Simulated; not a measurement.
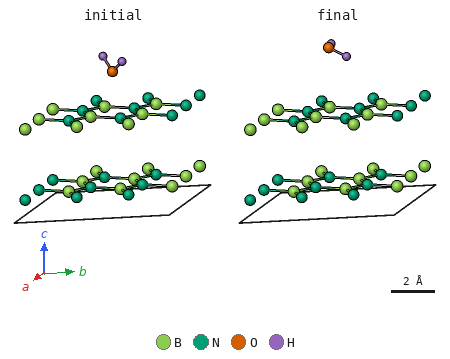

The structure of a slab of composition B18H2N18O (cut from the P6_3/mmc phase) before (left) and after (right) a constrained relaxation, at one scale.

A ball-and-stick model of the cell of the calculation, outlined in the plane, without the vacuum (origin shifted), seen slightly off an axis.

Case: 1 H2O a cell, donor, over a hollow B-N site. The slab is the (0 0 1) face of BN with H2O on it. 18 atoms are held fixed.

These are results of DFT PBE+D3(BJ), scalar-relativistic, plane waves, PAW, not measurements.

Input
```yaml
crystal:
  lattice:
    - [7.5193143265, 0.0, 0.0]
    - [-3.7596571633, 6.5119172258, 0.0]
    - [0.0, 0.0, 21.9146245264]
  atoms:
    - { symbol: B, position: [0.2222222222, 0.1111111111, 0.3650530262] }
    - { symbol: B, position: [0.2222222222, 0.4444444444, 0.3650530262] }
    - { symbol: B, position: [0.2222222222, 0.7777777778, 0.3650530262] }
    - { symbol: B, position: [0.5555555556, 0.1111111111, 0.3650530262] }
    - { symbol: B, position: [0.5555555556, 0.4444444444, 0.3650530262] }
    - { symbol: B, position: [0.5555555556, 0.7777777778, 0.3650530262] }
    - { symbol: B, position: [0.8888888889, 0.1111111111, 0.3650530262] }
    - { symbol: B, position: [0.8888888889, 0.4444444444, 0.3650530262] }
    - { symbol: B, position: [0.8888888889, 0.7777777778, 0.3650530262] }
    - { symbol: "N", position: [0.1111111111, 0.2222222222, 0.3650530262] }
    - { symbol: "N", position: [0.1111111111, 0.5555555556, 0.3650530262] }
    - { symbol: "N", position: [0.1111111111, 0.8888888889, 0.3650530262] }
    - { symbol: "N", position: [0.4444444444, 0.2222222222, 0.3650530262] }
    - { symbol: "N", position: [0.4444444444, 0.5555555556, 0.3650530262] }
    - { symbol: "N", position: [0.4444444444, 0.8888888889, 0.3650530262] }
    - { symbol: "N", position: [0.7777777778, 0.2222222222, 0.3650530262] }
    - { symbol: "N", position: [0.7777777778, 0.5555555556, 0.3650530262] }
    - { symbol: "N", position: [0.7777777778, 0.8888888889, 0.3650530262] }
    - { symbol: B, position: [0.1111111111, 0.2222222222, 0.5190909815] }
    - { symbol: B, position: [0.1111111111, 0.5555555556, 0.5190909815] }
    - { symbol: B, position: [0.1111111111, 0.8888888889, 0.5190909815] }
    - { symbol: B, position: [0.4444444444, 0.2222222222, 0.5190909815] }
    - { symbol: B, position: [0.4444444444, 0.5555555556, 0.5190909815] }
    - { symbol: B, position: [0.4444444444, 0.8888888889, 0.5190909815] }
    - { symbol: B, position: [0.7777777778, 0.2222222222, 0.5190909815] }
    - { symbol: B, position: [0.7777777778, 0.5555555556, 0.5190909815] }
    - { symbol: B, position: [0.7777777778, 0.8888888889, 0.5190909815] }
    - { symbol: "N", position: [0.2222222222, 0.1111111111, 0.5192012859] }
    - { symbol: "N", position: [0.2222222222, 0.4444444444, 0.5192012859] }
    - { symbol: "N", position: [0.2222222222, 0.7777777778, 0.5192012859] }
    - { symbol: "N", position: [0.5555555556, 0.1111111111, 0.5192012859] }
    - { symbol: "N", position: [0.5555555556, 0.4444444444, 0.5192012859] }
    - { symbol: "N", position: [0.5555555556, 0.7777777778, 0.5192012859] }
    - { symbol: "N", position: [0.8888888889, 0.1111111111, 0.5192012859] }
    - { symbol: "N", position: [0.8888888889, 0.4444444444, 0.5192012859] }
    - { symbol: "N", position: [0.8888888889, 0.7777777778, 0.5192012859] }
    - { symbol: O, position: [0.3333333333, 0.3333333333, 0.608182961] }
    - { symbol: H, position: [0.4465273122, 0.4250785746, 0.6358448541] }
    - { symbol: H, position: [0.2201393545, 0.2415880921, 0.6358448541] }
basis:
  ecutwfc: 420
kpoints:
  mp_grid: { grid: [3, 3, 1] }
hamiltonian:
  xc: pbe
  dispersion: d3bj
scf:
  occupations: { method: gaussian, width: 0.05 }
output:
  forces: true
  eigenvalues: true
relax:
  adjacent_minimum: "off"
  f_tol: 0.04
  max_steps: 100
  constraints:
    - { sites: [0, 1, 2, 3, 4, 5, 6, 7, 8, 9, 10, 11, 12, 13, 14, 15, 16, 17] }
efield:
  axis: 3
  dipole_correction: true
  ramp_width: 0.04
```

Run as
```bash
dft run input.yaml --threads 4 --pin off --max-ram 10240MiB --backend cpu --events-out ev --progress --plain --runs-dir out
```

Question: Describe what moved and what it gained.

Answer: After 15 accepted moves (18 points after the start) the energy has fallen by 1.108 eV per cell of the calculation. Largest force component: 3.9 eV/Å at the start, 0.023 eV/Å at the end. The line search rejected the trial steps at points 10, 12 of the run, counted from 0. 1 step only repeated the SCF at the same geometry. The forces were under the threshold at step 11 (counted from 0), but the run went on from there. O37 moves most: 1.36 Å at 26° to the normal (+c side). By element the largest moves are O 1.36 Å, H 0.65 Å, N 0.05 Å, B 0.04 Å. The cell doesn't change. Some distances before and after: O37–H38 0.990 → 0.970 Å. The run took 6.1 min on 4 threads of Intel(R) Xeon(R) Platinum 8488C (Sapphire Rapids) (shared host), peak memory 2.7 GiB.

Limits of the set-up: the periodic images lie only 7.5 Å apart, so the values are limited by the cell's size.
